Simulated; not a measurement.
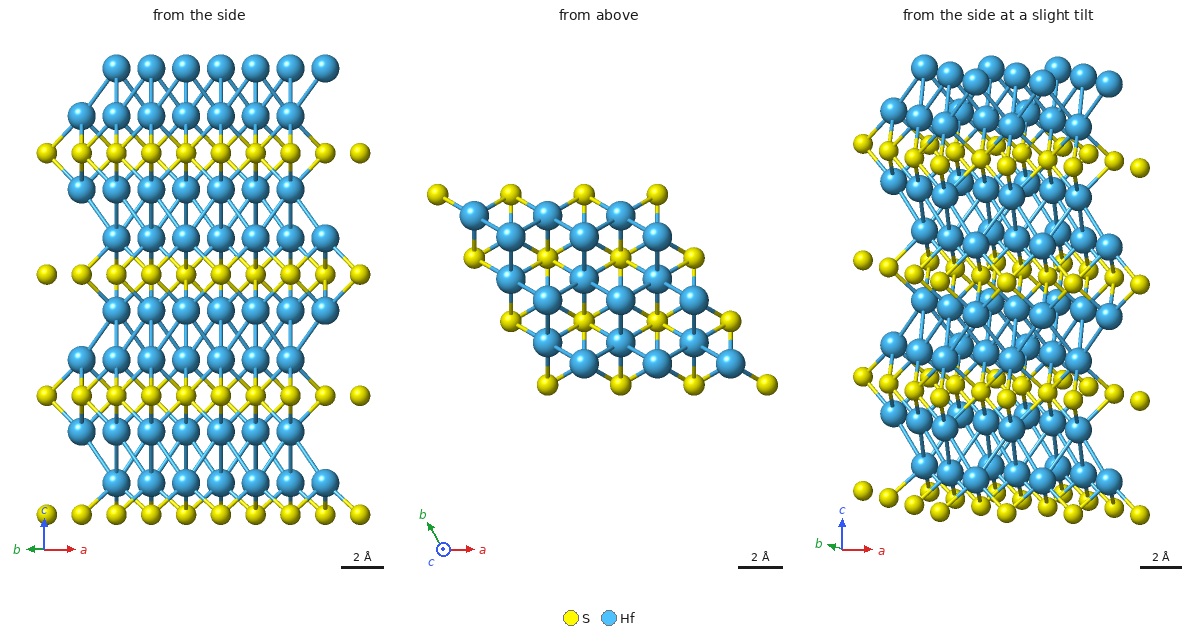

A ball-and-stick picture of a periodic slab, seen from the side, from above and from the side at a slight tilt. The surface normal points up in side views; the vacuum is left out. 3×3 cells are drawn in the plane, with atoms at the edges repeated.

The cell holds 8 Hf, 4 S. The slab was cut from bulk Hf2S (P6_3/mmc).

Question: Which elements lie outermost on each side?

Answer: The top face ends in Hf, the bottom face in S. The faces differ, so the slab can carry a dipole.

Question: What height do the atoms span?

Answer: About 21 Å from the lowest to the highest atom.

Question: Go down through the slab and list the planes.

Answer: Twelve planes: Hf / Hf / S / Hf / Hf / S / Hf / Hf / S / Hf / Hf / S.

Question: On which plane does the slab lie?

Answer: (0 0 1).

Provenance: a structure based on an entry of the Materials Project, from which, or from its relaxed cell, a slab was cut. The atoms were relaxed in a fixed cell with the program, DFT PBEsol, scalar-relativistic, plane waves, PAW.

Run time: the PBEsol relaxation behind this (12 atoms in its input) needed 17 min on one thread of Intel Xeon at 2.7 GHz, with a peak memory of 1.1 GiB. The host was shared, so the time is rough. The program was a development build.
